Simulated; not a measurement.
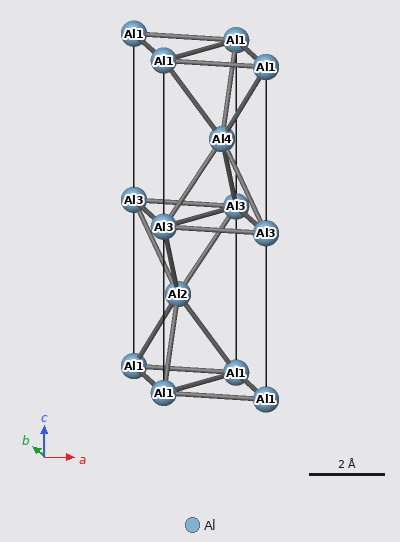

Fig. 1: The input geometry (ball-and-stick view of the cell of the calculation, set on other vectors, seen slightly off an axis; atoms are numbered from 1 in the order of the input). An atom can appear more than once, as a periodic image.

## Run report: Al, single-point calculation

The run: single-point calculation of Al (4 atoms in the cell). Method and program: DFT, r2SCAN, plane waves, PAW, no spin polarisation.

The structure derives from a Materials Project entry. Some settings of this run were made unusual or wrong on purpose. Figures and captions count atoms from 1; the log counts them from 0 in places.

**The input**
```yaml
crystal:
  lattice:
    - [2.8221979688, 0.0, 0.0]
    - [0.0, 9.2620593451, 0.0]
    - [1.4110989844, 0.0, 2.4440951355]
  atoms:
    - { symbol: Al, position: [0.0, 0.0, 0.0] }
    - { symbol: Al, position: [0.3333333333, 0.75, 0.3333333333] }
    - { symbol: Al, position: [0.0, 0.5, 0.0] }
    - { symbol: Al, position: [0.6666666667, 0.25, 0.6666666667] }
basis:
  ecutwfc: 500
kpoints:
  mp_grid: { grid: [12, 4, 14] }
hamiltonian:
  xc: r2scan
scf:
  occupations: { method: gaussian, width: 0.1 }
  mixing: { algorithm: broyden, beta: 0.95, ndim: 1, preconditioner: none }
  max_iter: 50
output:
  forces: true
  eigenvalues: true
  stress: true
```

Machine: 2 threads of Intel Xeon (Granite Rapids), 32 GiB of memory available, shared host.

Run as:
```bash
dft run input.yaml --threads 2 --pin off --max-ram 5120MiB --backend cpu --events-out ev --progress --plain --runs-dir out
```

**Log**
```
Warning: crystal.symmetry: narrowed to the stabiliser of the k-point mesh — unitary ops 24 → 4; excluded 20 operations that carry a point of the 12×4×14 mesh (shift [0, 0, 0]) off the mesh (the run samples exactly the mesh kpoints.mp_grid names, as under crystal.symmetry.detect: false, and its converged state has the mesh's symmetry, not the crystal's; ε∞, the Born charges and the force constants of a linear response (`dielectric:` by the response, `phonons.method: dfpt`) are averaged over those of the crystal's operations that the state keeps within a tolerance, where `mesh_tensors`, `unaveraged_element` or `gamma_mean_max_change_ev_ang2` stands beside them; a row that `dielectric.field_direction` solves alone is averaged likewise, with nothing beside; a Γ-centred mesh of equal divisions is mapped onto itself by every operation and keeps the whole group, as does a half-shifted one under kpoints.further_shifts: images)
Engine: dft, x86_64-unknown-linux-gnu
Pseudopotentials: kind: paw
Pseudopotential: Al, paw, valence charge 3, recommended cutoff 500 eV (meta_gga), Al.paw
Functional definition: r2SCAN
  parameter k0 = 0.174
  parameter k1 = 0.065
  parameter a1 = 4.9479
  exchange = r2scan_x(k0 = k0, k1 = k1, a1 = a1)
  correlation = r2scan_c
Crystal: 4 atoms, lattice volume = 63.887 Å³
Basis set: ecut = 500 eV, 1605 PW (Γ), exchange–correlation on 96×288×96 points (64 copies of the dense FFT grid, shifted against one another)
Bands: 10, of which v1, the nominal top of the filled ones, is band 6 counted from 1 (5 counted from 0)
Symmetry: 4 space group operations
k-points: 258 of 672
Non-local potential: Al, projectors of the file, l = 0: 2, l = 1: 2, l = 2: 1
PAW form: soft (Blöchl's): semilocal exchange-correlation on the pseudo side does not see the compensation charge
PAW frozen core: Al, regenerated for the run's functional (the file was generated under x = pbe(κ = 0.804, μ = 0.2195149727645171), c = pbe(β = 0.06672455060314922))
PAW one-centre angular grid: Al, 302 points (default); XC on 160 Gauss nodes
Initial density: superposition of atomic densities (neutral atoms: chi_scale 0, normalization atom), corrected by the library's trained network
Initial wavefunctions: pseudopotential atomic-orbital guess
Functional: x = r2scan, c = r2scan; τ floored in thin density (d = 2e-4 eV/Å³)
SCF iter   1: F=—  HF=-2161.559024 eV  |F-HF|=—  |Δ(HF+E_count)|=         —  Δρ=3.43e-3  dr2=8.06e-3  dr2_τ=1.92e-2  ethr=1.77e-3  ⟨swp⟩=6.8  Hψ=21678  notcnv=0
SCF iter   2: F=—  HF=-2161.585708 eV  |F-HF|=—  |Δ(HF+E_count)|=   2.67e-2  Δρ=9.45e-4  dr2=1.03e-3  dr2_τ=1.97e-6  ethr=6.72e-5  ⟨swp⟩=2.0  Hψ=7141  notcnv=0  defer=90  κ⁻¹=1.0e0(r=1)
SCF iter   3: F=—  HF=-2161.586036 eV  |F-HF|=—  |Δ(HF+E_count)|=   3.27e-4  Δρ=7.42e-4  dr2=1.65e-3  dr2_τ=3.31e-6  ethr=8.55e-6  ⟨swp⟩=2.0  Hψ=3758  notcnv=0  defer=90  κ⁻¹=1.0e0(r=1)
SCF iter   4: F=—  HF=-2161.585567 eV  |F-HF|=—  |Δ(HF+E_count)|=   4.69e-4  Δρ=1.31e-4  dr2=4.99e-5  dr2_τ=1.02e-7  ethr=8.55e-6  ⟨swp⟩=2.0  Hψ=3709  notcnv=0  defer=90  κ⁻¹=1.0e0(r=1)
SCF iter   5: F=—  HF=-2161.585553 eV  |F-HF|=—  |Δ(HF+E_count)|=   1.40e-5  Δρ=2.16e-6  dr2=2.47e-9  dr2_τ=2.08e-11  ethr=8.33e-10  ⟨swp⟩=5.5  Hψ=16414  notcnv=0  κ⁻¹=1.0e0(r=1)
SCF iter   6: F=-2161.585553 eV  HF=-2161.585553 eV  |F-HF|=0.00e0  |Δ(HF+E_count)|=   1.67e-9  Δρ=2.28e-7  dr2=4.05e-11  dr2_τ=2.21e-13  ethr=2.06e-11  ⟨swp⟩=1.0  Hψ=7666  notcnv=0
SCF 1 converged in 6 iterations: F = -2161.585553 eV  dr2 = 4.05e-11
  greatest PAW one-centre occupation: 0.441 electrons in one spin orbital (limit 2), on the Al atom at site 2 (counted from 0), in its partial waves of l = 0
SCF converged after 6 iterations
Stability not checked: this state was not tested for a lower state beside it, because the mixer in use, unlike msr1, does not test its closes by its own steps (another_mixer; see scf.mixing.algorithm and scf.lower_state_search)
Free energy (F): -2161.585553 eV
Harris-Foulkes:  -2161.585553 eV  (|F-HF|=0.00e0)
Internal energy: -2161.578670 eV  (E = F + TS)
E sigma→0 (E₀):  -2161.582112 eV
Entropy (-TS):   -0.006883 eV (-1.721 meV/atom)
Fermi energy:    8.309759 eV
--- Per-component energies (eV) ---
  E_band       = 42.124098
  E_kinetic    = 93.841135
  E_local      = 43.055996  (includes V_loc(G=0)·N_el)
  E_nonlocal   = 38.551462
  E_hartree    = 0.482109
  E_xc         = -147.567999
  E_vxc        = -125.577591  (∫ρ·V_xc dr)
  E_paw        = -1892.440803  (= ΣΔE_a)
  E_vpaw       = -13.635860  (= ΣTr[D̂ρ^β])
  E_aug_tail   = -0.000003  (compensation charges beyond the density's cutoff)
  E_vtau       = 4.924745  (kinetic-family band-sum trace: ∫τ·v_τ [+ j·A + Jᵃ·Aᵃ] dr)
  E_ewald      = -297.260134
  E_core_change = -0.240432  (= ΣΔE_core)
  E_smearing   = -0.006883  (= −TS)
  E_closure    = -0.000000  (closes the sum)
  Σ components = -2161.585553   (vs F -2161.585553, Δ=0.00e0)
--- Forces (eV/Å), atoms counted from 1 ---
  atom   1  Al     0.00000000     0.00000000    -0.00000000
  atom   2  Al    -0.00288598     0.00000000     0.00026657
  atom   3  Al     0.00000000     0.00000000    -0.00000000
  atom   4  Al     0.00288598     0.00000000    -0.00026657
  max |Σ_I F_I| component: 0.00e0 eV/Å
--- Stress (GPa, compression-positive) ---
        0.347572       0.000000      -0.281551
        0.000000      -0.134688       0.000000
       -0.281551       0.000000      -0.172527
  P = ⅓ Tr σ = 0.0135 GPa (0.135 kbar)
--- Band table (eV; the first three rows and the last of 258) ---
  k-point 0: bands = ["-3.7588", "-1.9402", "-1.9371", "3.1452", "3.6746", "11.9505", "11.9519", "20.0610", "20.0617", "20.1482"]
  k-point 1: bands = ["-3.6247", "-1.8078", "-1.8047", "3.2704", "3.8035", "12.0544", "12.0610", "17.6501", "18.6319", "19.0514"]
  k-point 2: bands = ["-3.2231", "-1.4114", "-1.4081", "3.6459", "4.1871", "12.3189", "12.3682", "14.8527", "16.2490", "16.3795"]
  k-point 257: bands = ["3.0107", "3.0107", "3.1520", "3.1520", "6.3125", "6.3125", "7.0395", "7.0395", "13.2599", "13.2599"]
```

**Outcome**

```csv
quantity,value
outcome,converged
space group (tolerance 0.01 Å),P6₃/mmc (194)
electrons treated,12
free energy,−2161.5856 eV
Fermi energy,8.310 eV
gap on the k-point mesh,none (metallic)
pressure,0.01 GPa
largest force (length of the vector),0.003 eV/Å
wall time,6.2 s (CPU time 12 s)
peak memory,0.69 GiB
```

**Remarks**

The input was spoiled on purpose: mixing far too strong (`scf.mixing`). It hardly changed the energy here: the run converged to that of the sound run within 1 meV per atom. The program warns: the k-point mesh lowers the symmetry that the run can use.
